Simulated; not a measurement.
# Cr2B (I4/mcm): relaxation of cell and atoms with PBEsol

Aim: the relaxation of cell and atoms of Cr2B with PBEsol.

Program: an electronic-structure code. These are calculated values, not measurements. Logs are shortened: lines on timing, memory, paths and dates and some standing lists are left out, and cuts for length are marked.

**1. The crystal as given**

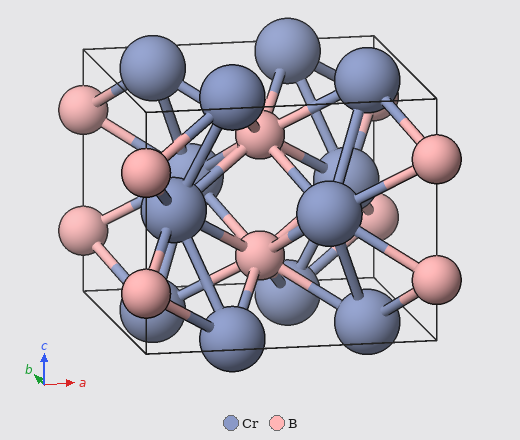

The structure, seen slightly off an axis (chromium light blue, boron pink).

**2. Relaxation of cell and atoms, PBEsol, collinear spin, ferromagnetic start**

input.yaml

```yaml
crystal:
  lattice:
    - [-2.5925, 2.5925, 2.158]
    - [2.5925, -2.5925, 2.158]
    - [2.5925, 2.5925, -2.158]
  atoms:
    - { symbol: Cr, position: [0.833, 0.667, 0.5], spin: 3.0 }
    - { symbol: Cr, position: [0.333, 0.833, 0.166], spin: 3.0 }
    - { symbol: Cr, position: [0.167, 0.333, 0.5], spin: 3.0 }
    - { symbol: Cr, position: [0.667, 0.167, 0.834], spin: 3.0 }
    - { symbol: B, position: [0.75, 0.75, 0.0] }
    - { symbol: B, position: [0.25, 0.25, 0.0] }
hamiltonian:
  xc: pbesol
  pseudopotentials: { kind: paw }
magnetization:
  spin_polarized: true
kpoints:
  mp_grid: { grid: [8, 8, 8] }
scf:
  occupations: { method: fermi_dirac, width: 0.05 }
output:
  forces: true
  stress: true
  eigenvalues: true
relax:
  f_tol: 0.01
  max_steps: 40
  cell: { stress_tol: 0.05 }
```

Potentials or basis: built-in PAW.

Started as:

```console
$ dft run input.yaml --threads 2 --pin off --max-ram 5632MiB --backend cpu --events-out ev --progress --plain --runs-dir out
```

The program printed:

```text
Warning: RAYON_NUM_THREADS=2 ignored (pool sized by the plan → 2); use --threads N
Engine: dft, aarch64-unknown-linux-gnu
Pseudopotentials: kind: paw
Pseudopotential: Cr, paw, valence charge 14, recommended cutoff 420 eV (normal), Cr.paw
Pseudopotential: B, paw, valence charge 3, recommended cutoff 420 eV (normal), B.paw
Functional definition: PBEsol
  exchange = pbesol_x
  correlation = pbesol_c
Crystal: 6 atoms, lattice volume = 58.016 Å³
Basis set: ecut = 420 eV, 1135 PW (Γ), exchange–correlation on 60×60×60 points (8 copies of the dense FFT grid, shifted against one another)
Bands: 45, of which v1, the nominal top of the filled ones, is band 31 counted from 1 (30 counted from 0)
Symmetry: 16 space group operations
Space group: I4/mcm (ITA 140), of the structure as read, at distance tolerance 3.9e-5 Å
Magnetic group: BNS 140.541 (UNI 1201), of the structure as read, at distance tolerance 3.9e-5 Å
k-points: 59 of 512
Non-local potential: Cr, projectors of the file, l = 0: 3, l = 1: 2, l = 2: 3, l = 3: 1
Non-local potential: B, projectors of the file, l = 0: 2, l = 1: 2, l = 2: 1
PAW form: soft (Blöchl's): semilocal exchange-correlation on the pseudo side does not see the compensation charge
PAW frozen core: Cr, regenerated for the run's functional, and the local potential with it (the file was generated under x = pbe(κ = 0.804, μ = 0.2195149727645171), c = pbe(β = 0.06672455060314922))
PAW frozen core: B, regenerated for the run's functional, and the local potential with it (the file was generated under x = pbe(κ = 0.804, μ = 0.2195149727645171), c = pbe(β = 0.06672455060314922))
PAW one-centre angular grid: Cr, 590 points (default); XC on 64 Gauss nodes
PAW one-centre angular grid: B, 110 points (default); XC on 64 Gauss nodes
Initial density: superposition of atomic densities (chi_scale 0.1, normalization cell)
Starting moments: Σ|m| = 12 μB on 4 of 6 sites
Initial wavefunctions: pseudopotential atomic-orbital guess
Functional: x = pbesol(κ = 0.804, μ = 0.12345679012345678), c = pbesol(β = 0.046)
SCF iter   1: F=—  HF=-13711.341036 eV  |F-HF|=—  |Δ(HF+E_count)|=         —  Δρ=2.21e-1 (↑2.21e-1 ↓7.78e-2)  dr2=4.29e1  dr2_m=5.56e0  M=5.778 μB ∫|m|=6.388 μB  β_m=0.30  ethr=3.10e-3  ⟨swp⟩=6.3  Hψ=17611  notcnv=0  defer=1
Mixer restart at iter 1: flushing history
preconditioner: auto → Kerker (q_TF=auto, 2.759 Å⁻¹)  [metal: Δε(μ)=0.042 eV  Ē_g=8.100 eV  σ=0.050 eV  W_gap=0.21  n_scr=16 (ndim 8)  ℏωp=26.7 eV  f_vac=0.000  D(μ)=4.19/eV (n_scr^D=46)]
spin=Collinear: Kerker preconditioning applied to the charge; magnetization (m = ρ↑ − ρ↓) channel mixes plain (no charge-response kernel on spin).
SCF iter   2: F=—  HF=-13703.970389 eV  |F-HF|=—  |Δ(HF+E_count)|=    7.37e0  Δρ=1.25e-1 (↑1.25e-1 ↓5.00e-2)  dr2=1.25e1  dr2_m=2.47e0  M=5.561 μB ∫|m|=6.199 μB  β_m=0.47  ethr=3.10e-3  ⟨swp⟩=3.0  Hψ=11801  notcnv=0  defer=317
SCF iter   3: F=—  HF=-13702.392539 eV  |F-HF|=—  |Δ(HF+E_count)|=    1.58e0  Δρ=3.92e-2 (↑3.79e-2 ↓3.92e-2)  dr2=2.57e-1  dr2_m=6.69e-1  M=4.517 μB ∫|m|=5.139 μB  β_m=0.73  ethr=3.10e-3  ⟨swp⟩=2.8  Hψ=10657  notcnv=0  defer=297
SCF iter   4: F=—  HF=-13705.187860 eV  |F-HF|=—  |Δ(HF+E_count)|=         —  Δρ=8.06e-2 (↑8.06e-2 ↓7.52e-2)  dr2=7.32e-2  dr2_m=3.21e0  M=0.507 μB ∫|m|=0.784 μB  β_m=1.00  ethr=4.14e-4  ⟨swp⟩=2.6  Hψ=11004  notcnv=0  defer=302
Mixer restart at iter 4: flushing history
SCF iter   5: F=—  HF=-13704.535588 eV  |F-HF|=—  |Δ(HF+E_count)|=   6.52e-1  Δρ=1.66e-2 (↑2.83e-3 ↓1.66e-2)  dr2=1.24e-1  dr2_m=4.37e-2  M=0.253 μB ∫|m|=0.335 μB  β_m=0.73  ethr=8.06e-5  ⟨swp⟩=2.7  Hψ=11290  notcnv=0  defer=303
SCF iter   6: F=—  HF=-13704.507807 eV  |F-HF|=—  |Δ(HF+E_count)|=   2.78e-2  Δρ=9.41e-3 (↑9.41e-3 ↓3.10e-3)  dr2=2.17e-2  dr2_m=1.77e-2  M=0.134 μB ∫|m|=0.175 μB  β_m=0.73  ethr=8.06e-5  ⟨swp⟩=2.4  Hψ=11206  notcnv=0  defer=323
SCF iter   7: F=—  HF=-13704.500526 eV  |F-HF|=—  |Δ(HF+E_count)|=   7.28e-3  Δρ=4.53e-3 (↑2.48e-3 ↓4.53e-3)  dr2=2.79e-3  dr2_m=6.42e-3  M=0.084 μB ∫|m|=0.109 μB  β_m=0.87  ethr=3.49e-5  ⟨swp⟩=2.0  Hψ=9847  notcnv=0  defer=333
SCF iter   8: F=—  HF=-13704.499303 eV  |F-HF|=—  |Δ(HF+E_count)|=   1.22e-3  Δρ=1.37e-3 (↑1.14e-3 ↓1.37e-3)  dr2=6.23e-5  dr2_m=8.34e-4  M=0.036 μB ∫|m|=0.047 μB  β_m=0.93  ethr=4.50e-6  ⟨swp⟩=2.4  Hψ=9053  notcnv=0  defer=333
SCF iter   9: F=—  HF=-13704.499330 eV  |F-HF|=—  |Δ(HF+E_count)|=   2.76e-5  Δρ=6.63e-4 (↑3.34e-4 ↓6.63e-4)  dr2=8.03e-5  dr2_m=1.29e-4  M=0.012 μB ∫|m|=0.015 μB  β_m=0.97  ethr=1.00e-7  ⟨swp⟩=2.0  Hψ=7899  notcnv=0  defer=333
SCF iter  10: F=—  HF=-13704.499315 eV  |F-HF|=—  |Δ(HF+E_count)|=   1.49e-5  Δρ=9.07e-5 (↑2.80e-5 ↓9.07e-5)  dr2=7.56e-6  dr2_m=6.94e-7  M=0.002 μB ∫|m|=0.002 μB  β_m=0.95  ethr=1.00e-7  ⟨swp⟩=1.5  Hψ=6220  notcnv=0  defer=333
[... 85 lines left out ...]
SCF 6 converged in 7 iterations: F = -13704.670695 eV  dr2 = 1.38e-11
relax step   6: F+E_penalty+E_count = -13704.67069505 eV  Δ(F+E_penalty+E_count) = +2.226e-3 eV  max|allowed force component| = 1.417e-4 eV/Å  Δτ_max = 0.0000 Å  P = -0.039 GPa  Ω = 54.771 Å³  stress off target by 4.02e-2 GPa  SCF on the basis re-selected at this cell (its energy is not comparable with the rows above)  (7 SCF iters)
basis re-selected at this cell: Δ(F+E_penalty+E_count) = +2.226e-3 eV, ΔP = -0.045 GPa vs the last step (what re-selecting the basis moved, of the pressure what is left beyond the Pulay correction that the steps carried, after the strain that the cell walked since its last selection, with what the two solves' SCF thresholds leave and, on support functions, any second-order correction that the steps lacked; it is no measure of the basis error at this ecutwfc). This SCF's stress stands 4.02e-2 GPa from its target on what of the cell is left free (relax.cell.stress_tol is 5.00e-2 GPa) and its largest allowed force component is 1.42e-4 eV/Å (relax.f_tol is 1.00e-2 eV/Å): within both
SCF converged after 7 iterations
Magnetization: -0.0000 μB (31.0000 up, 31.0000 down)
Absolute magnetization: 0.0000 μB (∫|ρ↑−ρ↓|, with the PAW one-centre terms)
Spin contamination: 0.0000 ħ² per cell (⟨S²⟩ above its minimum at these occupations)
Per-site moments (μB) at R_I (Å): [(-2.2436424062708863e-9, 0.8965008555390684), (-2.243642466985132e-9, 0.8965008555390688), (-2.243642297747948e-9, 0.8965008555390688), (-2.2436422305948116e-9, 0.8965008555390688), (4.002944442979989e-10, 0.8733755399968507), (4.0029438007835555e-10, 0.8733755399968507)]
Free energy (F): -13704.670695 eV
Harris-Foulkes:  -13704.670695 eV  (|F-HF|=9.09e-12)
Internal energy: -13704.626730 eV  (E = F + TS)
E sigma→0 (E₀):  -13704.648713 eV
Entropy (-TS):   -0.043965 eV (-7.328 meV/atom)
Fermi energy:    19.025937 eV
--- Per-component energies (eV) ---
  E_band       = -523.951255
  E_kinetic    = 1478.136779
  E_local      = -4950.745302  (includes V_loc(G=0)·N_el)
  E_nonlocal   = 340.618076
  E_hartree    = 2180.826507
  E_xc         = -625.666317
  E_vxc        = -796.162386  (∫ρ·V_xc dr)
  E_paw        = -4817.496208  (= ΣΔE_a)
  E_vpaw       = -957.452642  (= ΣTr[D̂ρ^β])
  E_aug_tail   = 0.001515  (compensation charges beyond the density's cutoff)
  E_ewald      = -7310.971200
  E_core_change = 0.669420  (= ΣΔE_core)
  E_smearing   = -0.043965  (= −TS)
  E_closure    = -0.000000  (closes the sum)
  Σ components = -13704.670695   (vs F -13704.670695, Δ=0.00e0)
--- Forces (eV/Å), atoms counted from 1 ---
  atom   1  Cr     0.00014167    -0.00014167    -0.00000000
  atom   2  Cr    -0.00014167    -0.00014167     0.00000000
  atom   3  Cr    -0.00014167     0.00014167     0.00000000
  atom   4  Cr     0.00014167     0.00014167    -0.00000000
  atom   5  B     -0.00000000     0.00000000     0.00000000
  atom   6  B      0.00000000     0.00000000    -0.00000000
  max |Σ_I F_I| component: 4.16e-17 eV/Å
--- Stress (GPa, compression-positive) ---
       -0.038318       0.000000      -0.000000
        0.000000      -0.038318       0.000000
       -0.000000       0.000000      -0.040183
  P = ⅓ Tr σ = -0.0389 GPa (-0.389 kbar)
--- Band table (eV; the first three rows and the last of 118) ---
  k-point 0 ↑: bands = ["-52.4825", "-52.3488", "-52.2481", "-52.2481", "-24.0824", "-24.0529", "-24.0529", "-24.0409", "-24.0409", "-23.9436", "-23.9362", "-23.7746", "-23.7199", "-23.4637", "-23.4263", "-23.4263", "7.3721", "12.6206", "14.4869", "14.8110", "15.1507", "15.1507", "15.9463", "16.2116", "16.2116", "16.3927", "16.3927", "17.0091", "18.2984", "18.5708", "18.9168", "19.2762", "19.2762", "19.7799", "20.3647", "20.3647", "21.0047", "22.1246", "22.9368", "22.9368", "23.9871", "23.9871", "25.2848", "25.4095", "26.4901"]
  k-point 1 ↑: bands = ["-52.4756", "-52.3497", "-52.2541", "-52.2481", "-24.0983", "-24.0702", "-24.0530", "-24.0414", "-24.0308", "-23.9209", "-23.9147", "-23.7873", "-23.6979", "-23.4681", "-23.4515", "-23.4277", "7.5304", "12.7082", "14.1743", "14.2259", "15.4453", "15.5360", "16.0112", "16.1690", "16.1925", "16.2685", "16.4436", "16.9393", "18.3681", "18.5773", "18.9129", "19.0461", "19.1661", "19.9788", "20.3673", "20.5241", "21.0285", "21.9771", "22.3962", "22.9981", "23.7655", "23.9162", "25.5460", "25.5816", "27.1461"]
  k-point 2 ↑: bands = ["-52.4573", "-52.3517", "-52.2708", "-52.2482", "-24.1058", "-24.0989", "-24.0532", "-24.0328", "-24.0226", "-23.8955", "-23.8673", "-23.8158", "-23.6475", "-23.5116", "-23.4819", "-23.4315", "7.9660", "12.9512", "13.4050", "13.7582", "15.4164", "15.7759", "15.9222", "16.1314", "16.1867", "16.4614", "16.5746", "16.8303", "18.5230", "18.7519", "18.7565", "18.8816", "18.9126", "20.2244", "20.3304", "20.7810", "21.0849", "21.5837", "21.8041", "22.9579", "23.2821", "23.8068", "25.7121", "26.2908", "28.0184"]
  k-point 58 ↓: bands = ["-52.3510", "-52.3510", "-52.3173", "-52.3101", "-24.2930", "-24.1610", "-24.0864", "-23.9335", "-23.9335", "-23.9100", "-23.7383", "-23.7126", "-23.5580", "-23.5580", "-23.5410", "-23.5410", "9.9286", "12.1239", "13.1150", "13.1150", "14.8883", "15.2596", "15.2596", "16.3419", "16.4870", "17.2363", "17.6721", "17.7859", "17.7859", "17.8938", "18.4752", "18.9183", "19.3225", "19.3225", "20.1307", "20.7768", "20.7768", "21.0713", "21.2663", "21.2663", "21.3758", "23.0675", "26.9639", "26.9639", "28.5021"]
--- Relaxed structure (5 steps of the walk, 5 accepted, 1 SCFs on fresh bases) ---
  F+E_penalty+E_count = -13704.67069505 eV   max|allowed force component| = 1.417e-4 eV/Å   (the final SCF, on the basis selected at the relaxed cell)
  cell:  # Å, volume = 54.7710 Å³
    - [-2.543060964586437, 2.543060964586437, 2.117274036356002]
    - [2.543060964586437, -2.543060964586437, 2.117274036356002]
    - [2.543060964586437, 2.543060964586437, -2.117274036356002]
  atoms:
    - { symbol: Cr, position: [0.8344631491824617, 0.6655368508175388, 0.49999999999999994] }
    - { symbol: Cr, position: [0.33446314918246167, 0.8344631491824616, 0.16892629836492304] }
    - { symbol: Cr, position: [0.16553685081753847, 0.3344631491824615, 0.5] }
    - { symbol: Cr, position: [0.6655368508175384, 0.16553685081753847, 0.8310737016350769] }
    - { symbol: B, position: [0.7500000000000001, 0.7500000000000001, 2.788048016677585e-20] }
    - { symbol: B, position: [0.25000000000000006, 0.25000000000000006, 2.788048016677568e-20] }
```

Wall time 66 s (2 threads of Arm Neoverse V2, shared host); peak memory 0.51 GiB.

Results:

| Item | Value |
| --- | --- |
| Free energy | -13704.6707 eV |
| Relaxed volume | 9.13 Å³/atom |
| Relaxed cell | a = 4.173 Å, b = 4.173 Å, c = 4.173 Å, α = 104.91°, β = 104.91°, γ = 119.03° |
| Space group after relaxing | I4/mcm (No. 140) |
| Energy gained by relaxing | 28.6 meV/atom |
| Ionic steps | 6 |
| Pressure after relaxing | 0.0 GPa |
| Band gap on the k mesh | none (metal or under the smearing width) |
| Net moment | 0.00 μB per cell |
| Absolute moment | 0.00 μB per cell |

Step by step:
```tsv
step	energy change (eV)	largest force (eV/Å)	volume (Å³)
1	0.0000	0.0391	58.02
2	-0.1649	0.0056	55.43
3	-0.1736	0.0061	54.71
4	-0.1736	0.0131	54.75
5	-0.1736	0.0004	54.77
6	-0.1714	0.0002	54.77
```

Final structure:
```cif
data_structure
_symmetry_space_group_name_H-M 'P 1'
_symmetry_Int_Tables_number 1
_cell_length_a 4.1734
_cell_length_b 4.1734
_cell_length_c 4.1734
_cell_angle_alpha 104.915
_cell_angle_beta 104.915
_cell_angle_gamma 119.028
_cell_volume 54.77
loop_
_atom_site_label
_atom_site_type_symbol
_atom_site_fract_x
_atom_site_fract_y
_atom_site_fract_z
_atom_site_occupancy
Cr1 Cr 0.83446 0.66554 0.50000 1
Cr2 Cr 0.33446 0.83446 0.16893 1
Cr3 Cr 0.16554 0.33446 0.50000 1
Cr4 Cr 0.66554 0.16554 0.83107 1
B1 B 0.75000 0.75000 0.00000 1
B2 B 0.25000 0.25000 0.00000 1
```

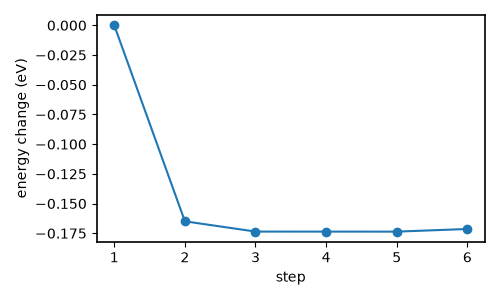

Energy along the run.

Caveat: the starting moments collapsed, and a magnetic state may lie lower; the plane-wave basis is chosen anew once the cell has moved, so the energies of steps on either side of that aren't comparable; the starting moments weren't kept.
